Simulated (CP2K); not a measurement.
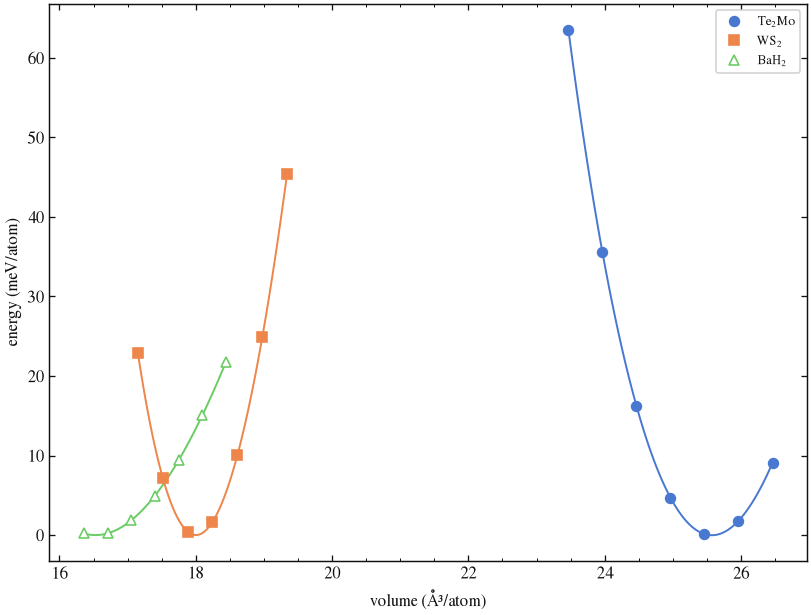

The figure shows the energy against volume, with one curve for each compound, for BaH₂, Te₂Mo and WS₂ (all in space group P6_3/mmc (No. 194)).

Calculation (CP2K 2026.2): DFT in Gaussian orbitals with a plane-wave density, no spin polarisation; energies at scaled volumes of the given cell, shape and fractions fixed, counted from the fit's minimum, third-order Birch-Murnaghan fit. Level: PBEsol.

- occupations: Fermi–Dirac
- smearing width: 0.05 eV
- potentials: GTH PBE with UZH TZVP basis

Settings that differ: Te2Mo: density cutoff 6120 eV, k mesh 9×9×2; WS2: density cutoff 6120 eV, k mesh 10×10×3; BaH2: density cutoff 7480 eV, k mesh 7×7×5.

Q: Order the curves by fitted equilibrium volume, smallest first.

A: BaH₂ 16.528, WS₂ 18.003, Te₂Mo 25.573 Å³/atom.

Q: Order the curves by fitted bulk modulus, smallest first.

A: BaH₂ 37.5, Te₂Mo 100.3, WS₂ 166.6 GPa.

Note: the atomic fractions, and in a volume scan the shape, are frozen while scaling, which makes layered, chain and framework solids too stiff.

Time and hardware: 3 timed runs behind this (PBEsol equation of state; inputs of 6 atoms) took 1.9 to 3.1 min of wall time each, on 4 threads of Arm Neoverse V1 or Arm Neoverse V2. The hosts were shared, so the times are rough.
